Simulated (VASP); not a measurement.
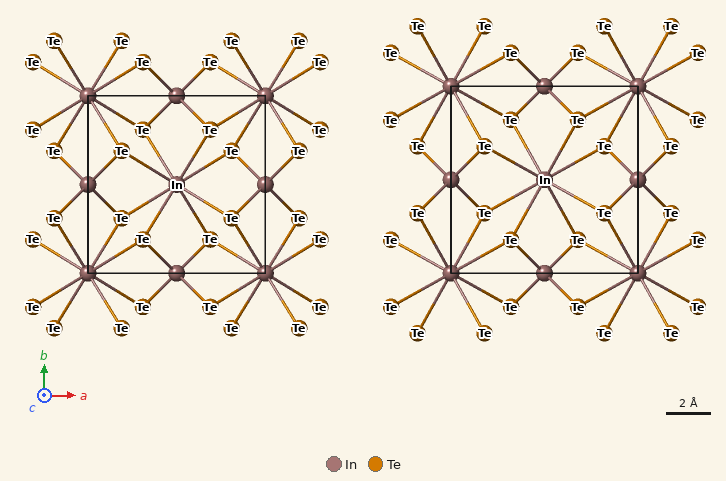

Two geometries of solid InTe (set up in I4/mcm), drawn at one scale. One is the start of a relaxation, the other its converged end. A ball-and-stick model of the conventional cell (2 times the calculation's cell), seen along the c axis. Lengths and directions refer to the drawn axes.

These are results of Kohn-Sham DFT of a periodic cell, LDA, VASP PAW LDA potentials, recommended in VASP 6.6.1, not measurements. Set-up: plane-wave cutoff 600 eV; k-point mesh 6 × 6 × 6; occupations fermi-dirac; smearing width 0.05 eV; no spin polarisation.

Which one is relaxed?

The left one is the relaxed one. The run lets cell and atoms move. The largest moves relative to the cell, 0.13 Å, are those of Te atoms. In stays in place. Cell: a = b 8.618 → 8.177 Å (−5.1 %), c 7.201 → 7.025 Å (−2.4 %). Volume −12.2 %. Among the contacts that change: In–Te 3.643 → 3.453 Å, In–Te 2.830 → 2.814 Å. The space group stays I4/mcm (No. 140). After 13 geometry steps the energy has fallen by 38.1 meV per atom. The largest force component goes from 0.0058 to 0.0054 eV/Å. The pressure goes from −2.72 to 0.00 GPa. The volume changes by over a tenth within one run on a fixed set of plane waves, so the end point should be relaxed again from the new cell.

Limits of the set-up: without a dispersion correction the spacing of layers or molecules that only dispersion holds together is unreliable.

The LDA cell relaxation behind this (8 atoms in its input) needed 15 min on 4 MPI ranks of Intel Xeon 6975P-C (Granite Rapids). The command was `mpirun -np 4 vasp_std > vasp.out`. The host was shared, so the time is rough.
